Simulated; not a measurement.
# CrO2 (Fm-3m): reference runs

How does CrO2 come out in PBE? The cell is run as given and disturbed, then over a range of volumes.

Everything below comes from runs of the program. Logs are shortened: lines on timing, memory, paths and dates and some standing lists are left out, and cuts for length are marked.

**1. The structure**

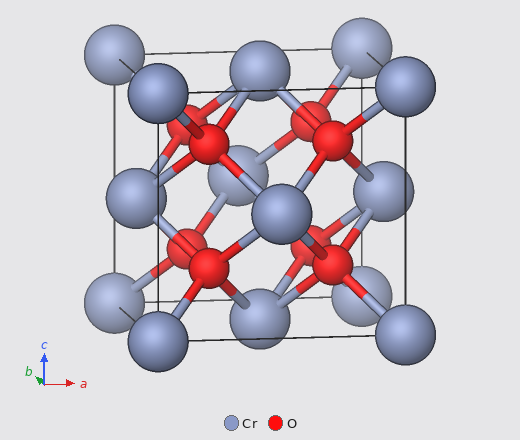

The structure, seen slightly off an axis (chromium light blue, oxygen red).

Measurements of this composition are mostly on another form, of space group No. 136.

**2. Single point, PBE, collinear spin, ferromagnetic start**

File input.yaml:

```yaml
crystal:
  lattice:
    - [0.0, 2.383065, 2.383065]
    - [2.383065, 0.0, 2.383065]
    - [2.383065, 2.383065, 0.0]
  atoms:
    - { symbol: Cr, position: [0.0, 0.0, 0.0], spin: 3.0 }
    - { symbol: O, position: [0.25, 0.25, 0.25] }
    - { symbol: O, position: [0.75, 0.75, 0.75] }
hamiltonian:
  xc: pbe
  pseudopotentials: { kind: paw }
magnetization:
  spin_polarized: true
kpoints:
  mp_grid: { grid: [10, 10, 10] }
scf:
  occupations: { method: fermi_dirac, width: 0.05 }
output:
  forces: true
  stress: true
  eigenvalues: true
  write_density: true
  write_potential: true
  elf: true
  volumetric_format: npy
```

Potentials or basis: built-in PAW.

Run with:

```
$ dft run input.yaml --threads 2 --pin off --max-ram 5120MiB --backend cpu --events-out ev --progress --plain --runs-dir out
```

What it wrote:

```text
Warning: RAYON_NUM_THREADS=2 ignored (pool sized by the plan → 2); use --threads N
Engine: dft, x86_64-unknown-linux-gnu
Pseudopotentials: kind: paw
Pseudopotential: Cr, paw, valence charge 14, recommended cutoff 420 eV (normal), Cr.paw
Pseudopotential: O, paw, valence charge 6, recommended cutoff 420 eV (normal), O.paw
Functional definition: PBE
  parameter kappa = 0.804
  parameter beta = 0.06672455060314922
  exchange = pbe_x(kappa = kappa, mu = beta*pi^2/3)
  correlation = pbe_c(beta = beta)
Crystal: 3 atoms, lattice volume = 27.067 Å³
Basis set: ecut = 420 eV, 531 PW (Γ), exchange–correlation on 48×48×48 points (8 copies of the dense FFT grid, shifted against one another)
Bands: 19, of which v1, the nominal top of the filled ones, is band 13 counted from 1 (12 counted from 0)
Symmetry: 48 space group operations
Space group: Fm-3m (ITA 225), of the structure as read, at distance tolerance 3.0e-5 Å
Magnetic group: BNS 225.116 (UNI 1618), of the structure as read, at distance tolerance 3.0e-5 Å
k-points: 47 of 1000
Non-local potential: Cr, projectors of the file, l = 0: 3, l = 1: 2, l = 2: 3, l = 3: 1
Non-local potential: O, projectors of the file, l = 0: 2, l = 1: 2, l = 2: 1
PAW form: soft (Blöchl's): semilocal exchange-correlation on the pseudo side does not see the compensation charge
PAW one-centre angular grid: Cr, 590 points (default); XC on 64 Gauss nodes
PAW one-centre angular grid: O, 110 points (default); XC on 64 Gauss nodes
Initial density: superposition of atomic densities (chi_scale 0.1, normalization cell, long waves kept (reshape's long-wave potential 0.00 eV rms))
Starting moments: Σ|m| = 3 μB on 1 of 3 sites
Initial wavefunctions: pseudopotential atomic-orbital guess
Functional: x = pbe(κ = 0.804, μ = 0.2195149727645171), c = pbe(β = 0.06672455060314922)
iter 1 solved again at ethr=2.46e-3 eV; its pass at ethr=3.10e-3 eV (dr2=6.40e-1 eV) is discarded
SCF iter   1: F=—  HF=-4512.269165 eV  |F-HF|=—  |Δ(HF+E_count)|=         —  Δρ=5.38e-2 (↑5.38e-2 ↓3.73e-2)  dr2=6.40e-1  dr2_m=3.24e-1  M=2.000 μB ∫|m|=2.457 μB  β_m=0.30  ethr=2.46e-3  ⟨swp⟩=1.0  Hψ=9286  notcnv=0
Mixer restart at iter 1: flushing history
preconditioner: auto → none  [insulator: Δε(μ)=0.473 eV  Ē_g=12.346 eV  σ=0.050 eV  W_gap=0.98  n_scr=14 (ndim 8)  ℏωp=30.3 eV  f_vac=0.000  D(μ)=0.01/eV (n_scr^D=0)  ε∞_Penn≈7.0]
SCF iter   2: F=—  HF=-4512.399185 eV  |F-HF|=—  |Δ(HF+E_count)|=   1.30e-1  Δρ=3.60e-2 (↑3.60e-2 ↓2.42e-2)  dr2=1.14e-1  dr2_m=1.52e-1  M=2.001 μB ∫|m|=2.532 μB  β_m=0.41  ethr=2.46e-3  ⟨swp⟩=3.0  Hψ=3004  notcnv=0
SCF iter   3: F=—  HF=-4512.105085 eV  |F-HF|=—  |Δ(HF+E_count)|=         —  Δρ=1.90e-2 (↑1.90e-2 ↓1.14e-2)  dr2=2.75e-2  dr2_m=4.18e-2  M=2.000 μB ∫|m|=2.600 μB  β_m=0.41  ethr=4.37e-4  ⟨swp⟩=2.1  Hψ=4006  notcnv=0  defer=31
Mixer restart at iter 3: flushing history
SCF iter   4: F=—  HF=-4512.253059 eV  |F-HF|=—  |Δ(HF+E_count)|=   1.48e-1  Δρ=1.36e-2 (↑1.36e-2 ↓9.25e-3)  dr2=6.21e-2  dr2_m=1.64e-2  M=2.000 μB ∫|m|=2.541 μB  β_m=0.58  ethr=1.06e-4  ⟨swp⟩=2.7  Hψ=3378  notcnv=0  defer=39
SCF iter   5: F=—  HF=-4512.466130 eV  |F-HF|=—  |Δ(HF+E_count)|=   2.13e-1  Δρ=6.14e-3 (↑6.14e-3 ↓3.71e-3)  dr2=3.71e-3  dr2_m=3.77e-3  M=2.000 μB ∫|m|=2.556 μB  β_m=0.66  ethr=1.06e-4  ⟨swp⟩=2.7  Hψ=3622  notcnv=0  defer=53
SCF iter   6: F=—  HF=-4512.523490 eV  |F-HF|=—  |Δ(HF+E_count)|=   5.74e-2  Δρ=2.04e-3 (↑2.04e-3 ↓1.43e-3)  dr2=2.51e-3  dr2_m=2.03e-4  M=2.000 μB ∫|m|=2.522 μB  β_m=0.70  ethr=1.43e-5  ⟨swp⟩=2.0  Hψ=4018  notcnv=0  defer=82
SCF iter   7: F=—  HF=-4512.524083 eV  |F-HF|=—  |Δ(HF+E_count)|=   5.93e-4  Δρ=6.18e-4 (↑6.18e-4 ↓2.02e-4)  dr2=6.86e-5  dr2_m=2.43e-5  M=2.000 μB ∫|m|=2.525 μB  β_m=0.67  ethr=9.66e-6  ⟨swp⟩=2.1  Hψ=3297  notcnv=0  defer=82
SCF iter   8: F=—  HF=-4512.524574 eV  |F-HF|=—  |Δ(HF+E_count)|=   4.91e-4  Δρ=1.93e-4 (↑1.93e-4 ↓8.74e-5)  dr2=4.63e-6  dr2_m=4.52e-6  M=2.000 μB ∫|m|=2.522 μB  β_m=0.84  ethr=2.64e-7  ⟨swp⟩=2.0  Hψ=2950  notcnv=0  defer=82
SCF iter   9: F=—  HF=-4512.524578 eV  |F-HF|=—  |Δ(HF+E_count)|=   4.36e-6  Δρ=2.73e-5 (↑2.73e-5 ↓2.22e-5)  dr2=3.33e-8  dr2_m=1.34e-7  M=2.000 μB ∫|m|=2.521 μB  β_m=0.92  ethr=1.78e-8  ⟨swp⟩=2.3  Hψ=2780  notcnv=0  defer=82
SCF iter  10: F=—  HF=-4512.524578 eV  |F-HF|=—  |Δ(HF+E_count)|=   3.34e-8  Δρ=3.03e-6 (↑3.03e-6 ↓1.43e-6)  dr2=6.65e-10  dr2_m=1.13e-9  M=2.000 μB ∫|m|=2.521 μB  β_m=0.94  ethr=1.28e-10  ⟨swp⟩=2.2  Hψ=2810  notcnv=0  defer=82
SCF iter  11: F=-4512.524578 eV  HF=-4512.524578 eV  |F-HF|=3.82e-11  |Δ(HF+E_count)|=  5.73e-11  Δρ=2.51e-7 (↑2.51e-7 ↓2.39e-7)  dr2=5.46e-11  dr2_m=2.03e-12  M=2.000 μB ∫|m|=2.521 μB  ethr=2.56e-12  ⟨swp⟩=6.2  Hψ=8751  notcnv=0
SCF 1 converged in 11 iterations: F = -4512.524578 eV  dr2 = 5.46e-11
SCF converged after 11 iterations
Magnetization: 2.0000 μB (14.0000 up, 12.0000 down)
Absolute magnetization: 2.5207 μB (∫|ρ↑−ρ↓|, with the PAW one-centre terms)
Spin contamination: 0.0635 ħ² per cell (⟨S²⟩ above its minimum at these occupations)
Per-site moments (μB) at R_I (Å): [(1.9152662053165637, 0.8513153669086948), (-0.12218177447443951, 0.8513153669086948), (-0.12218177447443924, 0.8513153669086948)]
Free energy (F): -4512.524578 eV
Harris-Foulkes:  -4512.524578 eV  (|F-HF|=3.82e-11)
Internal energy: -4512.524493 eV  (E = F + TS)
E sigma→0 (E₀):  -4512.524536 eV
Entropy (-TS):   -0.000085 eV (-0.028 meV/atom)
Fermi energy:    12.075703 eV
--- Per-component energies (eV) ---
  E_band       = -217.879746
  E_kinetic    = 686.825810
  E_local      = -1985.124140  (includes V_loc(G=0)·N_el)
  E_nonlocal   = 172.695711
  E_hartree    = 788.469778
  E_xc         = -285.722048
  E_vxc        = -364.464861  (∫ρ·V_xc dr)
  E_paw        = -1507.945381  (= ΣΔE_a)
  E_vpaw       = -304.756680  (= ΣTr[D̂ρ^β])
  E_aug_tail   = 0.005063  (compensation charges beyond the density's cutoff)
  E_ewald      = -2381.729287
  E_smearing   = -0.000085  (= −TS)
  E_closure    = 0.000000  (closes the sum)
  Σ components = -4512.524578   (vs F -4512.524578, Δ=0.00e0)
--- Forces (eV/Å), atoms counted from 1 ---
  atom   1  Cr    -0.00000000     0.00000000     0.00000000
  atom   2  O      0.00000000    -0.00000000     0.00000000
  atom   3  O     -0.00000000    -0.00000000    -0.00000000
  max |Σ_I F_I| component: 4.16e-17 eV/Å
--- Stress (GPa, compression-positive) ---
       -8.565353      -0.000000      -0.000000
       -0.000000      -8.565353       0.000000
       -0.000000      -0.000000      -8.565353
  P = ⅓ Tr σ = -8.5654 GPa (-85.654 kbar)
--- Band table (eV; the first three rows and the last of 94) ---
  k-point 0 ↑: bands = ["-61.5090", "-32.7669", "-32.7669", "-32.7669", "-8.2106", "-4.0040", "5.6051", "5.6051", "5.6051", "10.2354", "10.2354", "10.8814", "10.8814", "10.8814", "14.7860", "14.7860", "14.7860", "19.0912", "24.9437"]
  k-point 1 ↑: bands = ["-61.5085", "-32.7732", "-32.7678", "-32.7678", "-8.1004", "-4.1508", "5.6901", "5.6901", "5.8591", "9.9065", "9.9065", "10.5511", "11.1090", "11.1090", "14.5434", "14.7146", "14.7146", "19.4781", "24.8174"]
  k-point 2 ↑: bands = ["-61.5071", "-32.7897", "-32.7701", "-32.7701", "-7.7881", "-4.5319", "5.9215", "5.9215", "6.5197", "9.4312", "9.4312", "9.7873", "11.2716", "11.2716", "13.8885", "14.5743", "14.5743", "20.4624", "24.5866"]
  k-point 46 ↓: bands = ["-59.1583", "-30.5308", "-30.5140", "-30.4954", "-6.2689", "-6.0407", "5.1248", "5.8175", "7.7354", "8.6264", "9.6660", "11.4306", "13.7933", "13.9698", "13.9940", "14.3140", "15.1428", "23.7665", "26.4523"]
```

v_z.tsv:

```text
# z_ang	v_es[eV]	v_tot_up[eV]	v_tot_dn[eV]
# format = dft-planar-average/11
# xc	pbe
# density_cutoff_ev	1680
# datasets	Cr=:simpson_from_first_knot:soft	O=:simpson_from_first_knot:soft
# lattice	0.000000000	2.383065000	2.383065000
# lattice	2.383065000	0.000000000	2.383065000
# lattice	2.383065000	2.383065000	0.000000000
# sites	3
# site	24	0.000000000	0.000000000	0.000000000
# site	8	1.191532500	1.191532500	1.191532500
# site	8	3.574597500	3.574597500	3.574597500
0.000000	2.011930e0	-1.230096e1	-1.203234e1
0.140423	1.578605e0	-1.273231e1	-1.240355e1
0.280847	9.846572e-1	-1.330108e1	-1.279532e1
0.421270	8.259076e-1	-1.329454e1	-1.260210e1
0.561694	1.159602e0	-1.258115e1	-1.176589e1
0.702117	2.096187e0	-1.108391e1	-1.024151e1
[... 16 lines left out ...]
3.089316	9.846572e-1	-1.330108e1	-1.279532e1
3.229739	1.578605e0	-1.273231e1	-1.240355e1
```

It took 2.5 s on 2 threads of Intel Xeon 6975P-C (Granite Rapids), shared host; peak memory 0.37 GiB.

Results:

| Item | Value |
| --- | --- |
| Free energy | -4512.5246 eV |
| Pressure | -8.6 GPa |
| Band gap on the k mesh | 0.41 eV, indirect (least direct gap 0.42 eV) |
| Net moment | 2.00 μB per cell |
| Absolute moment | 2.52 μB per cell |
| Site moments | Cr +1.92; O -0.12 μB |

Axes a, b and c in the maps are those of the conventional cell.

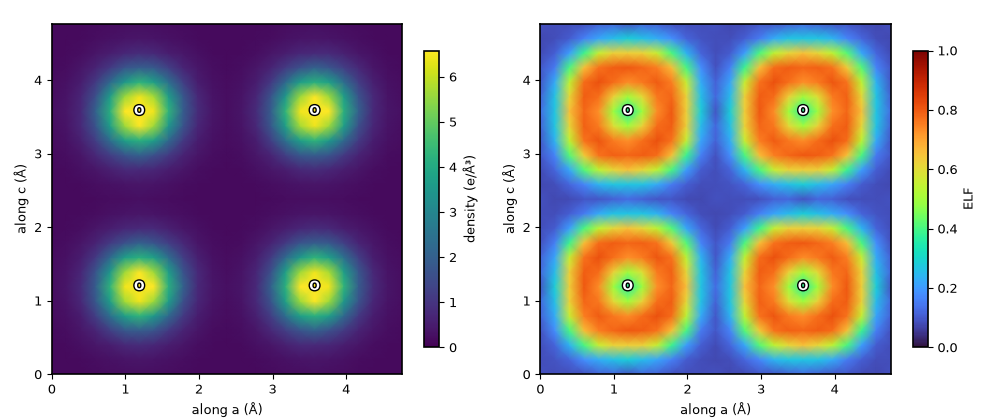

Density (left) and ELF (right) in the ac plane at y = 0.250 (fractional), which holds O. Only atoms in the plane are labelled. Both are smooth PAW fields of the valence electrons: close to the nuclei they are not physical.

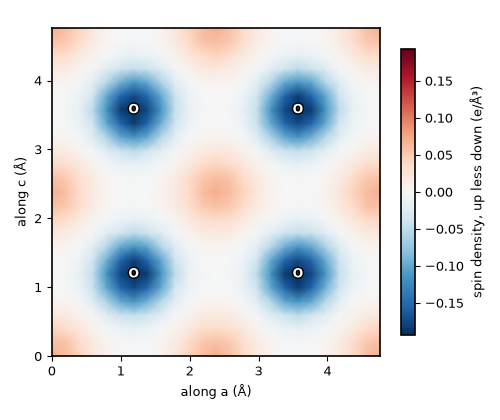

Spin density in the ac plane at y = 0.250 (fractional), which holds O.

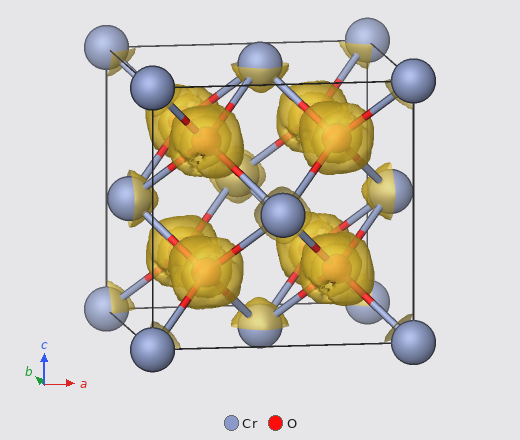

Surface of ELF = 0.77, just under the lower of the main maxima, in one cell; it is cut at the cell's faces.

ELF peaks at 0.83 in the shell around O, 0.6 Å from O.

Caveat: the pressure holds a Pulay correction of +0.9 GPa for the finite cutoff; a cell with one magnetic atom can't hold antiferromagnetic order, which such compounds often take. A k mesh can miss the band edges.

**3. Single point, PBE, collinear spin, ferromagnetic start (atoms moved at random, drawn with an rms of 0.05 Å)**

File input.yaml:

```yaml
crystal:
  lattice:
    - [0.0, 2.383065, 2.383065]
    - [2.383065, 0.0, 2.383065]
    - [2.383065, 2.383065, 0.0]
  atoms:
    - { symbol: Cr, position: [-0.004111, 0.006133, 0.006852], spin: 3.0 }
    - { symbol: O, position: [0.247101, 0.240246, 0.258372] }
    - { symbol: O, position: [0.756718, 0.739346, 0.755098] }
hamiltonian:
  xc: pbe
  pseudopotentials: { kind: paw }
magnetization:
  spin_polarized: true
kpoints:
  mp_grid: { grid: [10, 10, 10] }
scf:
  occupations: { method: fermi_dirac, width: 0.05 }
output:
  forces: true
  stress: true
  eigenvalues: true
```

Potentials or basis: built-in PAW.

Run with:

```
$ dft run input.yaml --threads 2 --pin off --max-ram 5120MiB --backend cpu --events-out ev --progress --plain --runs-dir out
```

What it wrote:

```text
Warning: RAYON_NUM_THREADS=2 ignored (pool sized by the plan → 2); use --threads N
[... 9 set-up lines as earlier in the session ...]
Crystal: 3 atoms, lattice volume = 27.067 Å³
Basis set: ecut = 420 eV, 531 PW (Γ), exchange–correlation on 48×48×48 points (8 copies of the dense FFT grid, shifted against one another)
Bands: 19, of which v1, the nominal top of the filled ones, is band 13 counted from 1 (12 counted from 0)
Symmetry: 1 space group operations
Space group: P1 (ITA 1), of the structure as read, at distance tolerance 3.0e-5 Å
Magnetic group: BNS 1.1 (UNI 1), of the structure as read, at distance tolerance 3.0e-5 Å
k-points: 504 of 1000 (time reversal used)
[... 6 set-up lines as earlier in the session ...]
Starting moments: Σ|m| = 3 μB on 1 of 3 sites
[... 2 set-up lines as earlier in the session ...]
iter 1 solved again at ethr=2.49e-3 eV; its pass at ethr=3.10e-3 eV (dr2=6.46e-1 eV) is discarded
SCF iter   1: F=—  HF=-4512.266987 eV  |F-HF|=—  |Δ(HF+E_count)|=         —  Δρ=5.39e-2 (↑5.39e-2 ↓3.73e-2)  dr2=6.47e-1  dr2_m=3.24e-1  M=2.000 μB ∫|m|=2.453 μB  β_m=0.30  ethr=2.49e-3  ⟨swp⟩=1.0  Hψ=99398  notcnv=0
Mixer restart at iter 1: flushing history
[... 9 lines left out ...]
SCF iter   9: F=—  HF=-4512.512131 eV  |F-HF|=—  |Δ(HF+E_count)|=   9.72e-6  Δρ=8.35e-5 (↑8.35e-5 ↓2.39e-5)  dr2=2.83e-6  dr2_m=2.42e-7  M=2.000 μB ∫|m|=2.519 μB  β_m=0.87  ethr=5.39e-9  ⟨swp⟩=2.0  Hψ=32304  notcnv=0  defer=806
SCF iter  10: F=—  HF=-4512.512132 eV  |F-HF|=—  |Δ(HF+E_count)|=   3.97e-7  Δρ=1.25e-5 (↑1.25e-5 ↓6.76e-6)  dr2=6.65e-8  dr2_m=6.82e-9  M=2.000 μB ∫|m|=2.518 μB  β_m=0.71  ethr=5.39e-9  ⟨swp⟩=2.2  Hψ=29652  notcnv=0  defer=806
SCF iter  11: F=-4512.512132 eV  HF=-4512.512132 eV  |F-HF|=5.18e-9  |Δ(HF+E_count)|=   3.33e-9  Δρ=3.28e-6 (↑3.28e-6 ↓2.75e-6)  dr2=6.48e-9  dr2_m=4.76e-10  M=2.000 μB ∫|m|=2.518 μB  ethr=2.56e-10  ⟨swp⟩=3.9  Hψ=70112  notcnv=0
SCF 1 converged in 11 iterations: F = -4512.512132 eV  dr2 = 6.48e-9
SCF converged after 11 iterations
Magnetization: 2.0000 μB (14.0000 up, 12.0000 down)
Absolute magnetization: 2.5185 μB (∫|ρ↑−ρ↓|, with the PAW one-centre terms)
Spin contamination: 0.0640 ħ² per cell (⟨S²⟩ above its minimum at these occupations)
Per-site moments (μB) at R_I (Å): [(1.8878568469428165, 0.8323105163591253), (-0.12182400127040915, 0.8364979512572606), (-0.1218627186808368, 0.8323105163591253)]
Free energy (F): -4512.512132 eV
Harris-Foulkes:  -4512.512132 eV  (|F-HF|=5.18e-9)
Internal energy: -4512.512069 eV  (E = F + TS)
E sigma→0 (E₀):  -4512.512100 eV
Entropy (-TS):   -0.000063 eV (-0.021 meV/atom)
Fermi energy:    12.068450 eV
--- Per-component energies (eV) ---
  E_band       = -217.883835
  E_kinetic    = 686.900558
  E_local      = -1986.208054  (includes V_loc(G=0)·N_el)
  E_nonlocal   = 172.737403
  E_hartree    = 788.984102
  E_xc         = -285.731958
  E_vxc        = -364.478403  (∫ρ·V_xc dr)
  E_paw        = -1507.978116  (= ΣΔE_a)
  E_vpaw       = -304.809111  (= ΣTr[D̂ρ^β])
  E_aug_tail   = 0.005086  (compensation charges beyond the density's cutoff)
  E_ewald      = -2381.221091
  E_smearing   = -0.000063  (= −TS)
  E_closure    = 0.000000  (closes the sum)
  Σ components = -4512.512132   (vs F -4512.512132, Δ=0.00e0)
--- Forces (eV/Å), atoms counted from 1 ---
  atom   1  Cr    -0.30586354     0.09977338    -0.19878057
  atom   2  O      0.06107398     0.09998161     0.28087983
  atom   3  O      0.24478937    -0.19975778    -0.08209748
  max |Σ_I F_I| component: 2.80e-6 eV/Å
--- Stress (GPa, compression-positive) ---
       -8.218473       0.433812       0.641837
        0.433811      -8.259426      -0.350429
        0.641837      -0.350429      -8.215327
  P = ⅓ Tr σ = -8.2311 GPa (-82.311 kbar)
--- Band table (eV; the first three rows and the last of 1008) ---
  k-point 0 ↑: bands = ["-61.5043", "-32.7643", "-32.7627", "-32.7621", "-8.2134", "-4.0132", "5.5775", "5.5944", "5.6460", "10.1377", "10.2023", "10.8788", "10.9158", "10.9881", "14.7368", "14.8012", "14.8230", "19.0838", "24.9455"]
  k-point 1 ↑: bands = ["-61.5038", "-32.7690", "-32.7646", "-32.7635", "-8.1029", "-4.1598", "5.6543", "5.7156", "5.8745", "9.8392", "9.8835", "10.5748", "11.1322", "11.1580", "14.5260", "14.6786", "14.7692", "19.4714", "24.7874"]
  k-point 2 ↑: bands = ["-61.5025", "-32.7855", "-32.7671", "-32.7659", "-7.7895", "-4.5405", "5.8951", "5.9444", "6.5361", "9.3639", "9.4120", "9.8157", "11.2752", "11.3235", "13.8811", "14.5282", "14.6244", "20.4552", "24.5559"]
  k-point 503 ↓: bands = ["-59.1566", "-30.5535", "-30.4811", "-30.4650", "-6.5162", "-6.1612", "6.9663", "7.0266", "8.0484", "8.2628", "8.7841", "8.9200", "13.3181", "13.3267", "13.7290", "15.7159", "15.7577", "22.5183", "25.5709"]
```

Run time: 29 s. Hardware: 2 threads of Intel Xeon 6975P-C (Granite Rapids), shared host; peak memory 0.79 GiB.

Results:

- Free energy: -4512.5121 eV
- Pressure: -8.2 GPa
- Largest force: 0.378 eV/Å
- Band gap on the k mesh: 0.40 eV, indirect (least direct gap 0.44 eV)
- Net moment: 2.00 μB per cell
- Absolute moment: 2.52 μB per cell
- Site moments: Cr +1.89; O -0.12 μB

Forces in eV/Å, atoms in the order of the input:
```
Cr  -0.306  0.100 -0.199
O    0.061  0.100  0.281
O    0.245 -0.200 -0.082
```

Stress tensor (GPa, compression positive):
```
-8.22  0.43  0.64
 0.43 -8.26 -0.35
 0.64 -0.35 -8.22
```

Caveat: the pressure holds a Pulay correction of +0.9 GPa for the finite cutoff; a cell with one magnetic atom can't hold antiferromagnetic order, which such compounds often take. A k mesh can miss the band edges.

**4. Single point, PBE, collinear spin, ferromagnetic start, 8.48 Å³/atom (volume scaled by 0.94)**

File input.yaml:

```yaml
crystal:
  lattice:
    - [0.0, 2.3344173702, 2.3344173702]
    - [2.3344173702, 0.0, 2.3344173702]
    - [2.3344173702, 2.3344173702, 0.0]
  atoms:
    - { symbol: Cr, position: [0.0, 0.0, 0.0], spin: 3.0 }
    - { symbol: O, position: [0.25, 0.25, 0.25] }
    - { symbol: O, position: [0.75, 0.75, 0.75] }
hamiltonian:
  xc: pbe
  pseudopotentials: { kind: paw }
magnetization:
  spin_polarized: true
kpoints:
  mp_grid: { grid: [10, 10, 10] }
scf:
  occupations: { method: fermi_dirac, width: 0.05 }
output:
  forces: true
  stress: true
  eigenvalues: true
```

Run with:

```
$ dft run input.yaml --threads 2 --pin off --max-ram 5120MiB --backend cpu --events-out ev --progress --plain --runs-dir out
```

It took 1.7 s on 2 threads of Intel Xeon 6975P-C (Granite Rapids), shared host; peak memory 0.37 GiB.

It converged, with:

```
Free energy            : -4512.5378 eV
Pressure               : 6.9 GPa
Band gap on the k mesh : 0.65 eV, indirect (least direct gap 0.67 eV)
Net moment             : 2.00 μB per cell
Absolute moment        : 2.40 μB per cell
Site moments           : Cr +1.84; O -0.09 μB
```

Caveat: the pressure holds a Pulay correction of +0.9 GPa for the finite cutoff; a cell with one magnetic atom can't hold antiferromagnetic order, which such compounds often take.

[end of part 1 of 2]
